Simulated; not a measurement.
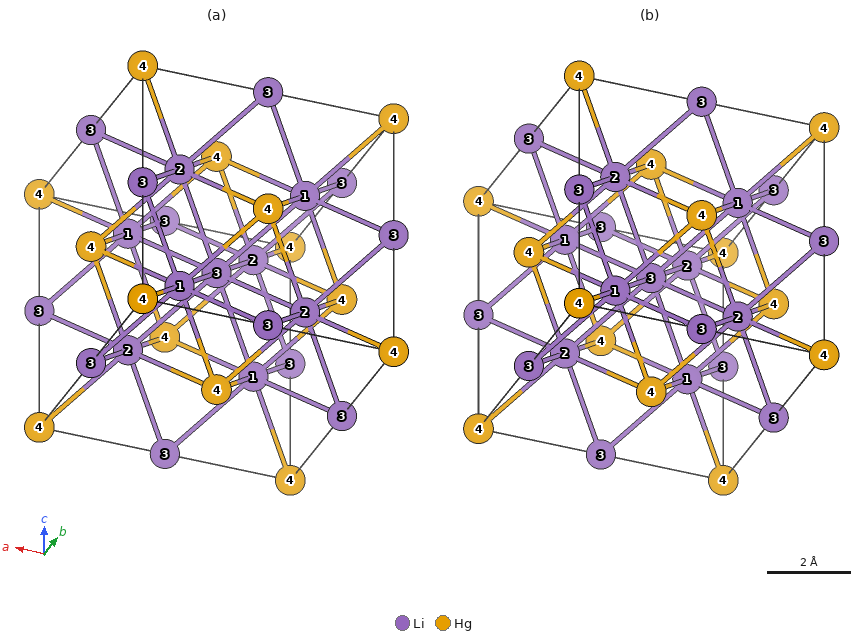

Left: a symmetric starting cell of Li₃Hg. Right: the same structure after one change, at the same scale. Style: ball-and-stick. Shown: the conventional cell (4 times the calculation's cell), from a free direction. Lengths and directions refer to the drawn axes.

Computed with DFT PBE, scalar-relativistic, plane waves, PAW. Settings: plane-wave cutoff 420 eV; k-point mesh 12 × 12 × 12; occupations gaussian; smearing width 0.1 eV; no spin polarisation.

Which change leads from the left to the right?

All lengths are scaled by −2.4 % (volume −7.2 %), the atoms keeping their fractional coordinates. No relaxation follows. The starting cell wasn't computed here and needn't be at equilibrium, so pressure and forces aren't due to the change alone.

How do the computed properties respond?

The pressure is 1.9 GPa (not all of it need come from the change, since the unchanged cell can be under pressure at this level too). All forces vanish by symmetry. Among the bonded contacts that change: Li–Li 2.841 → 2.771 Å, Hg–Li 2.841 → 2.771 Å. The space group stays Fm-3m (No. 225).

Cost: the PBE single point behind this (4 atoms in its input) took 3.3 s of wall time on one thread (processor not recorded). The program was a development build.
